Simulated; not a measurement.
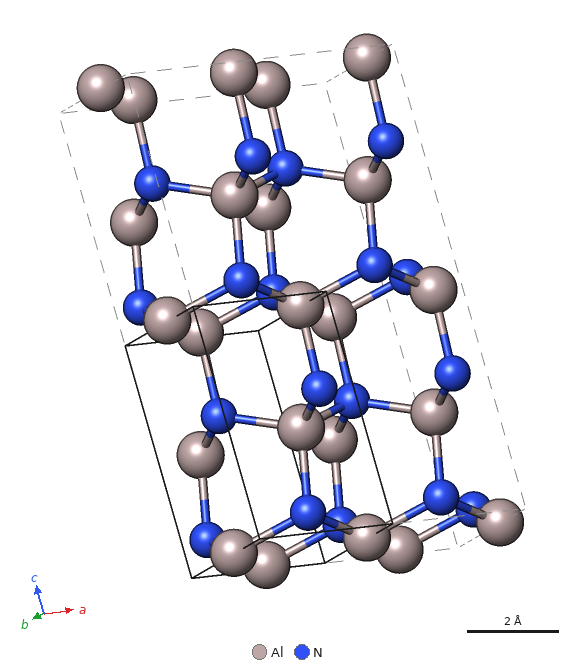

Structure drawing (ball-and-stick), viewed from a general direction. A 2×1×2 array of cells is drawn; the simulation cell has the solid edges.

The input file of the run:
```yaml
crystal:
  lattice:
    - [-3.1136926464, 0.0, 0.0]
    - [0.0, 5.3930738627, 0.0]
    - [1.5568463232, -2.6965369313, -4.9834165464]
  atoms:
    - { symbol: Al, position: [0.9751588061, 0.3325792953, 0.9984919239] }
    - { symbol: Al, position: [0.4751588061, 0.8325792953, 0.9984919239] }
    - { symbol: Al, position: [0.2733331178, 0.9159126286, 0.4984919239] }
    - { symbol: Al, position: [0.7733331178, 0.4159126286, 0.4984919239] }
    - { symbol: "N", position: [0.8297769826, 0.1415873714, 0.6165080761] }
    - { symbol: "N", position: [0.3297769826, 0.6415873714, 0.6165080761] }
    - { symbol: "N", position: [0.0367310935, 0.7249207047, 0.1165080761] }
    - { symbol: "N", position: [0.5367310935, 0.2249207047, 0.1165080761] }
basis:
  ecutwfc: 420
kpoints:
  mp_grid: { grid: [8, 8, 8] }
hamiltonian:
  xc: pbesol
scf:
  occupations: { method: gaussian, width: 0.05 }
output:
  forces: true
  stress: true
  eigenvalues: true
```
Run as:
```sh
dft run input.yaml --threads 2 --pin off --max-ram 5120MiB --backend cpu --events-out ev --progress --plain --runs-dir out
```

Setup: DFT PBEsol, scalar-relativistic, plane waves, PAW; an energy cutoff of 420 eV, Brillouin-zone sampling on an 8×8×8 mesh, Gaussian smearing of 0.05 eV, no spin polarisation.

Question: Predict the gap.

Answer: An insulator at this level, with a gap of 4.03 eV on the k-mesh (the true edges may lie between mesh points, so the gap can be somewhat smaller).

Question: State the hydrostatic pressure.

Answer: The computed pressure is -0.1 GPa, close to zero.

Source of the structure: a structure as deposited in the Crystallography Open Database. The cell was then strained or its atoms displaced on purpose. A calculation with the program used it as input.

Time and hardware: the PBEsol single point behind this (8 atoms in its input) took 11 s of wall time on 2 threads of Intel Xeon at 2.7 GHz, with a peak memory of 0.52 GiB. The host was shared with other jobs. The program was a development build.
